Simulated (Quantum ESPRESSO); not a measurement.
## A series of single points on MnO₂

System: MnO₂ (P6₃/mmc, 6 atoms in the cell).
Method: Kohn-Sham DFT of a periodic cell, PBEsol, GBRV 1.5 PBEsol, spin-polarised (Quantum ESPRESSO 7.5).

The 7 runs differ only in the geometry, by an even scaling of the cell at fixed fractional positions. The structure derives from a Materials Project entry.

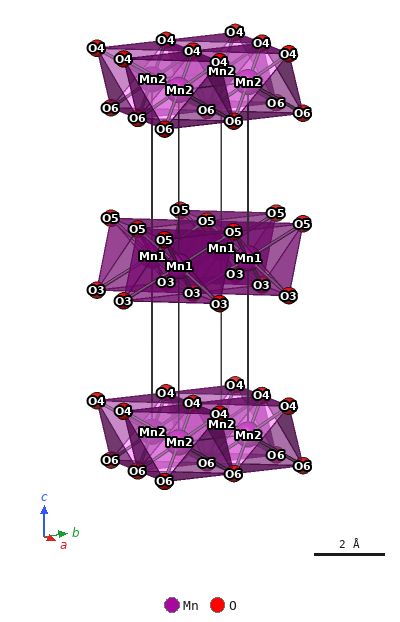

Figure 1. The structure of run 4 (polyhedral view of the cell of the calculation, seen slightly off an axis; polyhedra are completed across the faces of the cell; atoms are numbered from 1 in the order of the input). An atom can appear more than once, as a periodic image.

### Input file of run 4
```
&CONTROL
  calculation = 'scf'
  prefix = 'pwscf'
  outdir = './tmp'
  pseudo_dir = './pseudo'
  tprnfor = .true.
  tstress = .true.
  disk_io = 'low'
/
&SYSTEM
  ibrav = 0
  celldm(1) = 8
  nat = 6
  ntyp = 2
  ecutwfc = 45
  ecutrho = 360
  nbnd = 40
  occupations = 'smearing'
  smearing = 'fd'
  degauss = 0.00367493
  nspin = 2
  starting_magnetization(1) = 0.2667
  starting_magnetization(2) = 0
/
&ELECTRONS
  conv_thr = 1.2d-09
  electron_maxstep = 120
  mixing_beta = 0.3
/
ATOMIC_SPECIES
Mn    54.9380 mn_pbesol_v1.5.uspp.F.UPF
O     15.9990 o_pbesol_v1.2.uspp.F.UPF
CELL_PARAMETERS alat
  0.6743854842663   0.0000000000000   0.0000000000000
 -0.3371927421213   0.5840349613178   0.0000000000000
  0.0000000000000   0.0000000000000   2.4145367838728
ATOMIC_POSITIONS crystal
Mn     0.0000000000    0.0000000000    0.5000000000
Mn     0.0000000000    0.0000000000    0.0000000000
O      0.6666666667    0.3333333333    0.4068564500
O      0.6666666667    0.3333333333    0.0931435500
O      0.3333333333    0.6666666667    0.5931435500
O      0.3333333333    0.6666666667    0.9068564500
K_POINTS automatic
11 11 3 0 0 0
```

### File pp_density.in of run 4
```
&INPUTPP
  prefix = 'pwscf'
  outdir = './tmp'
  filplot = 'density.dat'
  plot_num = 0
/
&PLOT
  nfile = 1
  filepp(1) = 'density.dat'
  iflag = 3
  output_format = 6
  fileout = 'density.cube'
/
```

### File pp_potential.in of run 4
```
&INPUTPP
  prefix = 'pwscf'
  outdir = './tmp'
  filplot = 'potential.dat'
  plot_num = 11
/
&PLOT
  nfile = 1
  filepp(1) = 'potential.dat'
  iflag = 3
  output_format = 6
  fileout = 'potential.cube'
/
```

### File pp_spin.in of run 4
```
&INPUTPP
  prefix = 'pwscf'
  outdir = './tmp'
  filplot = 'spin.dat'
  plot_num = 6
/
&PLOT
  nfile = 1
  filepp(1) = 'spin.dat'
  iflag = 3
  output_format = 6
  fileout = 'spin.cube'
/
```

Command:
```bash
OMP_NUM_THREADS=1 mpirun -n 2 pw.x -nk 2 -in pw.in > pw.out
OMP_NUM_THREADS=1 mpirun -n 1 pp.x -in pp_density.in > pp_density.out
OMP_NUM_THREADS=1 mpirun -n 1 pp.x -in pp_potential.in > pp_potential.out
OMP_NUM_THREADS=1 mpirun -n 1 pp.x -in pp_spin.in > pp_spin.out
```

Lattice vectors (Å) and fractional positions of run 4:
```
   2.854955    0.000000    0.000000
  -1.427478    2.472464    0.000000
   0.000000    0.000000   10.221743
Mn  0.000000  0.000000  0.500000
Mn  0.000000  0.000000  0.000000
O   0.666667  0.333333  0.406856
O   0.666667  0.333333  0.093144
O   0.333333  0.666667  0.593144
O   0.333333  0.666667  0.906856
```

Run 3 has the same physical settings and fractional positions; its lattice vectors (Å) are:
```
   2.835794    0.000000    0.000000
  -1.417897    2.455870    0.000000
   0.000000    0.000000   10.153138
```

### Results, with one run withheld

| run | volume per atom (Å³) | free energy per atom, from the lowest run given (meV) | pressure (GPa) | gap on the mesh (eV) |
| --- | --- | --- | --- | --- |
| 1 | 11.304 | 19.46 | 10.80 | 0.57 |
| 2 | 11.544 | 6.62 | 6.13 | 0.65 |
| 3 | 11.785 | ? | ? | ? |
| 4 | 12.025 | 0.00 | −1.74 | 0.81 |
| 5 | 12.266 | 5.04 | −5.08 | 0.88 |
| 6 | 12.507 | 14.76 | −8.05 | 0.95 |
| 7 | 12.747 | 28.72 | −10.70 | 1.01 |

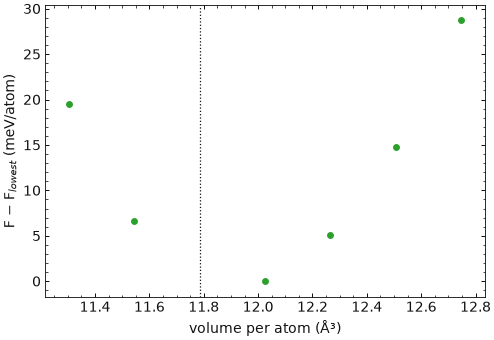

Figure 2. Free energy per atom of the runs given; the dotted line marks run 3.

Fit the runs given and predict run 3.

A cubic polynomial in V^(−2/3) (the Birch–Murnaghan form), fitted to the 6 runs given, misses them by at most 0.03 meV per atom. With x = V^(−2/3) − 0.19028 Å⁻², it reads F = 0.27782 − 1154.2 x + 4.1635e+05 x² + 5.7017e+05 x³ (meV per atom). At run 3 it gives 0.35 meV per atom, and the run itself gives 0.33. The slope of the fit gives a pressure −dF/dV of 2.11 GPa there, and the run prints 1.99 GPa. The two needn't agree exactly: the fit is approximate, and the printed stress carries an error of its own. The fit has its minimum at 11.918 Å³ per atom, where V d²F/dV² gives 184 GPa. Cell shape and fractional positions are held, so this is the stiffness under even scaling; the relaxed bulk modulus wasn't computed and can be far lower in a crystal of layers, chains or molecules like this one. The gap on the mesh goes, without turning, from 0.57 eV in run 1 to 1.01 eV in run 7; run 3 has 0.73 eV. These are gaps of this functional on this mesh, which can miss the band edges; they aren't the measured gap.

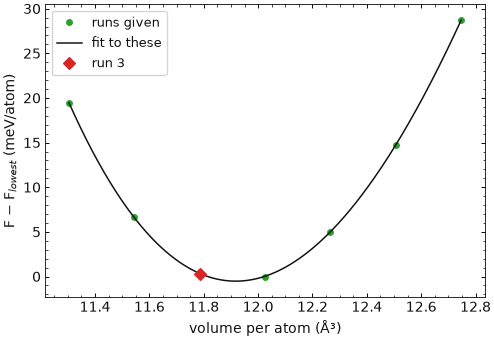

Figure 3. The fit and the withheld run.

### Some lines of the output (run 3)
```
[...]
     total energy              =    -551.21859580 Ry
     total energy              =    -551.21835082 Ry
     total energy              =    -551.21857730 Ry
     total energy              =    -551.21861050 Ry
     total energy              =    -551.21860651 Ry
     total energy              =    -551.21861580 Ry
     total energy              =    -551.21861663 Ry
     total energy              =    -551.21861698 Ry
     total energy              =    -551.21861711 Ry
     the Fermi energy is     7.0042 ev
!    total energy              =    -551.21861723 Ry
     The total energy is F=E-TS. E is the sum of the following terms:
     Computing stress (Cartesian axis) and pressure
          total   stress  (Ry/bohr**3)                   (kbar)     P=       19.88
```

Notes: Semilocal DFT without U tends to delocalise the d electrons of such compounds and to underestimate the gap.

Timing: 7 timed runs behind this (PBEsol single point; inputs of 6 atoms) took 82 to 95 s of wall time each (median 86 s), on 2 MPI ranks of Arm Neoverse V1 or Intel Xeon Platinum 8488C (Sapphire Rapids). The hosts were shared with other jobs, which can slow a run.
